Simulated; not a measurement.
Take the following structure.

```
La Mg
1.0
     3.96500    0.00000    0.00000
     0.00000    3.96500    0.00000
     0.00000    0.00000    3.96500
La Mg
1 1
Direct
  0.50000 0.50000 0.50000
  0.00000 0.00000 0.00000
```

**Work out the structure from the coordinates.**

Formula: LaMg. It belongs to space group Pm-3m (No. 221) and has a primitive cubic lattice. Type of structure: caesium chloride (CsCl, B2) type. One cell contains 1 La, 1 Mg, 2 atoms in all. The neighbours of La are eight Mg in a cubic arrangement at 3.43 Å. Each Mg has eight La in a cubic arrangement at 3.43 Å. The bonds build a three-dimensional framework.

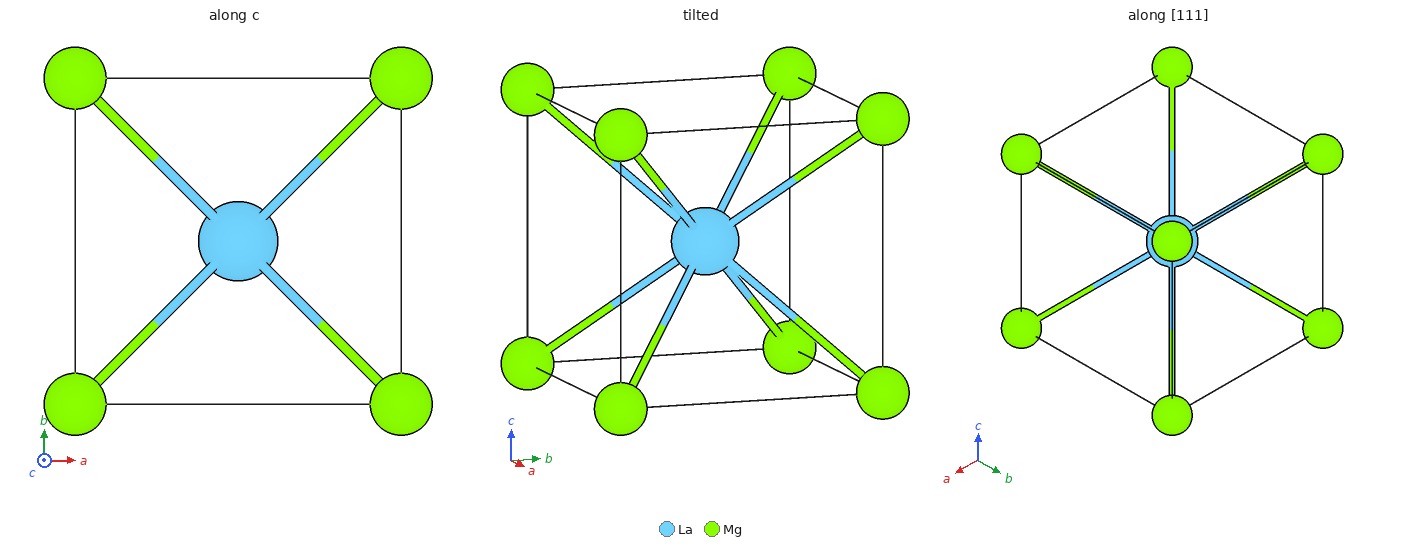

Figure: ball-and-stick view along the c axis, slightly off an axis and along [111]. The conventional unit cell is drawn as a box. Colours: lanthanum blue, magnesium green.

The initial geometry was a structure as deposited in the Crystallography Open Database. Earlier steps of the study may have refined or changed the cell and positions. A calculation with the program used it as input.

The run behind this (2 atoms in its input) took 16 s of wall time on one thread of AMD EPYC 7B13 (Zen 3), with a peak memory of 0.37 GiB. Launch command: `dft run input.yaml --threads 1 --pin off --max-ram 2048MiB --backend cpu --events-out ev --progress --plain --runs-dir out`. The host was shared with other jobs. The program was a development build.
